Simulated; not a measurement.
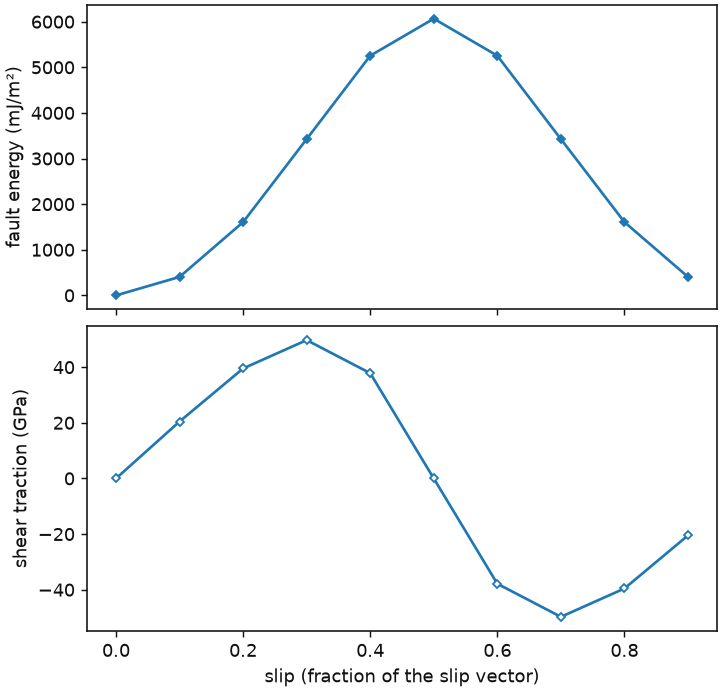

The picture above shows the fault energy and shear traction against slip for BaTiO₃, space group Amm2 (No. 38).

The given structure:
```
CELL_PARAMETERS angstrom
0.00000 2.85798 -2.87415
-3.96333 0.00000 0.00000
0.00000 8.57394 8.62245
ATOMIC_POSITIONS crystal
Ba 0.99174 0.00000 0.91965
Ba 0.99174 0.00000 0.25299
Ba 0.99174 0.00000 0.58632
Ti 0.47618 0.50000 0.09151
Ti 0.47618 0.50000 0.42484
Ti 0.47618 0.50000 0.75817
O 0.50980 0.00000 0.08030
O 0.50980 0.00000 0.41363
O 0.50980 0.00000 0.74697
O 0.01999 0.50000 0.08154
O 0.01999 0.50000 0.41488
O 0.01999 0.50000 0.74821
O 0.50607 0.50000 0.24357
O 0.50607 0.50000 0.57690
O 0.50607 0.50000 0.91024
```

Method: rigid slide of a crystal across a plane by tilting cell vector c, one fault a cell, unrelaxed, by plane-wave density functional theory with PAW datasets, free energies less that of the undisturbed cell; scalar-relativistic. Level: r2SCAN, no spin polarisation.

wave cutoff 500 eV; k mesh 6×6×2; occupations Gaussian; smearing width 0.05 eV; k shift (0, 0, 0) (mesh steps); start relaxed; height of the cut 0 (fraction of cell vector c); slip vector (0, 1) (multiples of cell vectors a and b).

The points at slip 0.6, 0.7, 0.8 and 0.9 follow from computed ones by symmetry.

> How high is the barrier to slip, and is there a metastable fault?

The highest fault energy among the points, a lower bound to the barrier to rigid slip along this vector, is 6070 mJ/m² at slip 0.5; no local minimum, hence no metastable fault, shows among the points.

> How does the shear traction vary with slip?

It goes from 0.00 GPa at slip 0.0 to −20.47 GPa at 0.9, not monotonically, with a high of 49.74 GPa at 0.3 and a low of −49.74 GPa at 0.7.

The computed values:

```tsv
slip (fraction of the slip vector)	fault energy (mJ/m²)	shear traction (GPa)
0.0	0.0	0.00
0.1	405.7	20.47
0.2	1607.3	39.55
0.3	3426.7	49.74
0.4	5255.0	37.85
0.5	6067.0	0.00
0.6	5255.0	-37.85
0.7	3426.7	-49.74
0.8	1607.3	-39.55
0.9	405.7	-20.47
```

Run times: 6 of the runs behind this (r2SCAN single point; inputs of 15 atoms) took 42 to 55 s of wall time each (median 49 s), on 2 threads of Intel Xeon at 2.7 GHz. Launch command: `dft run input.yaml --threads 2 --pin off --max-ram 5120MiB --backend cpu --events-out ev --progress --plain --runs-dir out`. The hosts were shared, and the program was a development build.
